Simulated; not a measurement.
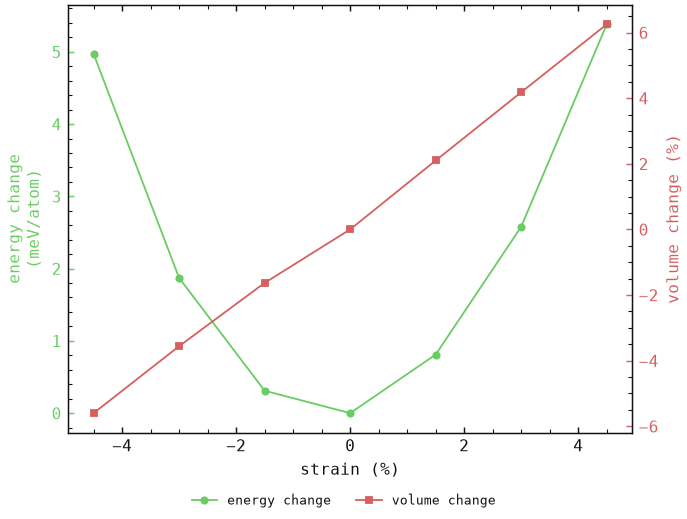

How it was computed, with an electronic-structure code: energy, stress and cell of a relaxed crystal along a series of strains, atoms and what the cell freedom names relaxed within the symmetry; plane waves with PAW datasets, Γ-centred k mesh; energies extrapolated to zero smearing. Level: PBEsol, no spin polarisation.

wave cutoff 420 eV; k mesh 12×12×4; occupations Gaussian; smearing width 0.1 eV; strain kind biaxial in the ab plane; cell freedom length and tilt of c free.

Cell as given: a = 4.839 Å, b = 4.695 Å, c = 15.676 Å, α = 90.00°, β = 90.00°, γ = 90.00°; 4 atoms.

Figure. Energy change and volume change against strain for Rb, space group Cmcm (No. 63).

The energy rises on both sides of the starting structure, which is therefore a minimum along this path. The energy change is 4.97 meV/atom at strain −4.5 % and 5.38 meV/atom at 4.5 %; the lowest computed point is at strain 0.0 % (0.00 meV/atom), in a single well. The volume change rises from −5.60 % at strain −4.5 % to 6.25 % at 4.5 %. The solid is metallic at every point.

Note: structure snapped to symmetry.

Wall times with 4 atoms in the input: PBEsol single point, 46 s; PBEsol cell relaxation (6 runs), 2 to 3.8 min each. They ran on one thread of Arm Neoverse V1. Each time covers all that its run computed. The hosts were shared, and the program was a development build.
